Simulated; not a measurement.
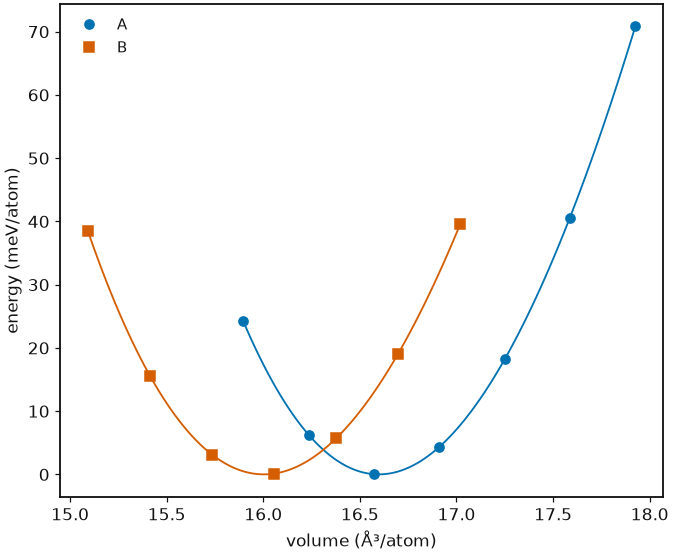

The figure compares two calculations of the energy against volume, each curve from its own zero. The first is for NbW, space group Cmmm (No. 65).

The cell holds 2 atoms.

Computed with an electronic-structure code: plane-wave DFT, no spin polarisation; energies at scaled volumes of the given cell, shape and fractions fixed, counted from the fit's minimum, third-order Birch-Murnaghan fit. Level: HSE06.

k mesh 6×6×4; occupations Fermi–Dirac; smearing width 0.05 eV; potentials built-in PAW; wave cutoff 420 eV; density cutoff 1680 eV.

In the second, Nb is replaced by Ti on all its sites, which gives TiW in the same structure.

**Which of A and B is the second calculation, and what did the change do?**

B. The equilibrium volume falls from 16.60 to 16.00 Å³/atom (−3.6 %) and the bulk modulus falls from 243 to 217 GPa (−11 %).

For both, limits of the calculation: coarse k mesh; the atomic fractions, and in a volume scan the shape, are frozen while scaling, which makes layered, chain and framework solids too stiff.

V0 and the bulk modulus come from third-order Birch–Murnaghan fits.

Of two timed runs behind this (HSE06 equation of state; inputs of 2 atoms), the shorter took 2.7 min of wall time and the longer 3.2 min, on 2 threads of AMD EPYC 7R13 (Zen 3). The hosts were shared, and the program was a development build.
